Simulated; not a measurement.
**Ti16O24F: single-point calculation (part 3 of 3)**

Ti16O24F (defect cell, 41 atoms in the cell); DFT PBE, scalar-relativistic, plane waves, PAW; cutoff 420 eV, 3×3×3 k-mesh, Gaussian smearing of 0.05 eV, collinear spins. The structure derives from a Materials Project entry. The run did not end well.

## Log, continued
```
SCF iter  45: F=—  HF=-54476.504438 eV  |F-HF|=—  |Δ(HF+E_count)|=   3.38e-9  Δρ=2.90e-6 (↑2.90e-6 ↓2.80e-6)  dr2=2.30e-7  dr2_m=6.45e-9  M=0.000 μB ∫|m|=0.010 μB  β_m=0.83  ethr=5.99e-12  ⟨swp⟩=4.0  Hψ=16492  notcnv=0  recentre
SCF iter  46: F=—  HF=-54476.504438 eV  |F-HF|=—  |Δ(HF+E_count)|=   8.47e-9  Δρ=1.98e-6 (↑1.86e-6 ↓1.98e-6)  dr2=7.68e-8  dr2_m=4.06e-9  M=0.000 μB ∫|m|=0.007 μB  β_m=0.73  ethr=5.99e-12  ⟨swp⟩=2.6  Hψ=11339  notcnv=0
SCF iter  47: F=—  HF=-54476.504438 eV  |F-HF|=—  |Δ(HF+E_count)|=   5.22e-9  Δρ=2.89e-6 (↑2.89e-6 ↓2.86e-6)  dr2=2.47e-7  dr2_m=3.32e-9  M=0.000 μB ∫|m|=0.009 μB  β_m=0.51  ethr=5.99e-12  ⟨swp⟩=2.0  Hψ=10824  notcnv=0  recentre
SCF iter  48: F=—  HF=-54476.504438 eV  |F-HF|=—  |Δ(HF+E_count)|=   9.96e-9  Δρ=1.34e-6 (↑1.34e-6 ↓1.19e-6)  dr2=5.55e-8  dr2_m=4.06e-10  M=0.000 μB ∫|m|=0.003 μB  β_m=0.44  ethr=5.99e-12  ⟨swp⟩=3.1  Hψ=21821  notcnv=0
SCF iter  49: F=—  HF=-54476.504438 eV  |F-HF|=—  |Δ(HF+E_count)|=   2.99e-9  Δρ=1.01e-6 (↑7.34e-7 ↓1.01e-6)  dr2=2.44e-8  dr2_m=4.35e-10  M=0.000 μB ∫|m|=0.004 μB  ethr=5.99e-12  ⟨swp⟩=1.0  Hψ=16895  notcnv=0
Mixer restart at iter 49: flushing history
iteration 49: the SCF's residuals had fallen too slowly under its mixing. It goes on by minimising its free energy, and can end on another state than longer mixing would; under `scf.algorithm: density_mixing` no SCF does so, but by `scf.convergence.dm_fallback`
SCF iter  50: F=-54476.504438 eV  HF=-54476.504438 eV  |F-HF|=2.10e-8  |Δ(HF+E_count)|=  6.69e-10  Δρ=8.59e-7 (↑8.59e-7 ↓7.77e-7)  dr2=2.21e-8  dr2_m=3.29e-10  M=0.000 μB ∫|m|=0.004 μB  ethr=5.99e-12  ⟨swp⟩=2.0  Hψ=22993  notcnv=0
SCF iter  51: F=-54476.504438 eV  HF=-54476.504438 eV  |F-HF|=2.14e-8  |Δ(HF+E_count)|=  7.28e-12  Δρ=8.67e-7 (↑8.67e-7 ↓7.84e-7)  dr2=2.25e-8  dr2_m=3.31e-10  M=0.000 μB ∫|m|=0.004 μB  ethr=5.99e-12  ⟨swp⟩=2.5  Hψ=15460  notcnv=0
SCF 1 converged in 51 iterations: F = -54476.504438 eV  dr2 = 2.25e-8
```

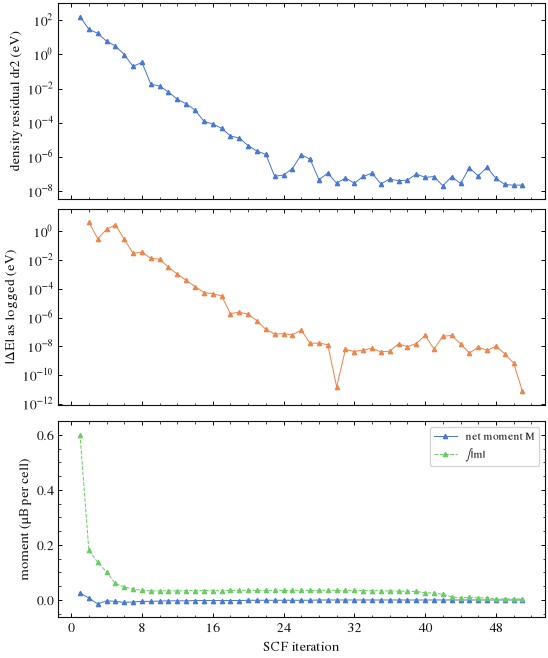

**Figure 1.** Convergence of the self-consistent field: density residual dr2, size of the energy change and magnetic moment against the SCF iteration. The run ended after 51 iterations. The net moment stays at 0.0 μB per cell, and ∫|m| falls to zero.

```
  greatest PAW one-centre occupation: 0.999 electrons in one spin orbital (limit 2), on the Ti atom at site 0 (counted from 0), in its partial waves of l = 0
```

The run was set up as follows.

## Input file
```yaml
crystal:
  lattice:
    - [-5.106831, -2.94843, 4.592336]
    - [5.106831, -2.94843, 4.592336]
    - [0.0, 5.89686, 4.592336]
  atoms:
    - { symbol: Ti, position: [0.3460234251, 0.3454667504, 0.3477579756] }
    - { symbol: Ti, position: [0.8492747, 0.8430523904, 0.3526469251] }
    - { symbol: Ti, position: [0.8435929316, 0.3503356345, 0.8510143459] }
    - { symbol: Ti, position: [0.3509358983, 0.8486980358, 0.8453014852] }
    - { symbol: Ti, position: [0.1418207364, 0.141225625, 0.1435285709], spin: 0.2 }
    - { symbol: Ti, position: [0.6514825249, 0.6498683248, 0.1554932704] }
    - { symbol: Ti, position: [0.650426474, 0.1532012505, 0.6531919479] }
    - { symbol: Ti, position: [0.1537726696, 0.6509148789, 0.6521442462] }
    - { symbol: Ti, position: [0.6490974761, 0.1501546591, 0.1581332942] }
    - { symbol: Ti, position: [0.1564214567, 0.6485302965, 0.1524269765] }
    - { symbol: Ti, position: [0.1507173406, 0.155859164, 0.6508107926] }
    - { symbol: Ti, position: [0.6539925803, 0.6534069083, 0.6557046674] }
    - { symbol: Ti, position: [0.8462358971, 0.3479858946, 0.3512976632] }
    - { symbol: Ti, position: [0.3495660346, 0.8456561192, 0.3502475462] }
    - { symbol: Ti, position: [0.348538584, 0.3489937678, 0.8479621898] }
    - { symbol: Ti, position: [0.8582428232, 0.8576252709, 0.8599511215] }
    - { symbol: O, position: [0.0944963804, 0.3968119926, 0.247463697] }
    - { symbol: O, position: [0.5992686091, 0.9019148465, 0.259155231] }
    - { symbol: O, position: [0.594254438, 0.4088934663, 0.7496548461] }
    - { symbol: O, position: [0.1028103079, 0.9011316466, 0.7208771665] }
    - { symbol: O, position: [0.2457487272, 0.0939264836, 0.3991145629] }
    - { symbol: O, position: [0.7479355277, 0.5936989328, 0.4111913932] }
    - { symbol: O, position: [0.7191887853, 0.102208421, 0.9034005281] }
    - { symbol: O, position: [0.2573972231, 0.5986752711, 0.9041851371] }
    - { symbol: O, position: [0.3973817733, 0.2451806621, 0.0962288811] }
    - { symbol: O, position: [0.9016918939, 0.7185334751, 0.1044997699], spin: 0.2 }
    - { symbol: O, position: [0.9024785069, 0.2568524783, 0.6009857186] }
    - { symbol: O, position: [0.409473839, 0.74735014, 0.5959676994] }
    - { symbol: O, position: [0.8972046568, 0.0977891799, 0.2826000412], spin: 0.2 }
    - { symbol: O, position: [0.4057500905, 0.5899636473, 0.2537940768] }
    - { symbol: O, position: [0.4007548625, 0.0969538919, 0.7443064151] }
    - { symbol: O, position: [0.9055116817, 0.602056063, 0.7559635677] }
    - { symbol: O, position: [0.7425634773, 0.400170531, 0.0992497482] }
    - { symbol: O, position: [0.2809053436, 0.8966562169, 0.1000173704], spin: 0.2 }
    - { symbol: O, position: [0.252063652, 0.4051860503, 0.592259573] }
    - { symbol: O, position: [0.7542633186, 0.9049352431, 0.604377338] }
    - { symbol: O, position: [0.5905212509, 0.2515296076, 0.4074767339] }
    - { symbol: O, position: [0.0975296008, 0.7420382388, 0.4024562603] }
    - { symbol: O, position: [0.0983200765, 0.2802451607, 0.8989551921] }
    - { symbol: O, position: [0.6026415631, 0.7536687089, 0.9072279384] }
    - { symbol: F, position: [2.66303e-05, -0.0006161482, 0.0017915274], spin: 0.2 }
magnetization:
  spin_polarized: true
basis:
  ecutwfc: 420
  fft_grid_basis: typed
kpoints:
  mp_grid: { grid: [3, 3, 3] }
hamiltonian:
  xc: pbe
  pseudopotentials: { kind: paw }
scf:
  occupations: { method: gaussian, width: 0.05 }
output:
  forces: true
  stress: false
  eigenvalues: true
  bader: true
  write_density: true
  volumetric_format: npy
  populations: true
```

Command:
```bash
dft run input.yaml --threads 4 --pin off --max-ram 10240MiB --backend cpu --events-out ev --progress --plain --runs-dir out
```

## What the run reported

```tsv
quantity	value
outcome	stopped at the time limit
hardware	4 threads of Arm Neoverse V1, 24 GiB of memory available, shared host
wall time	30 min (CPU time 2 h)
peak memory	5.3 GiB
```

## What went wrong

The run was cut off by its time limit, so the output is incomplete.
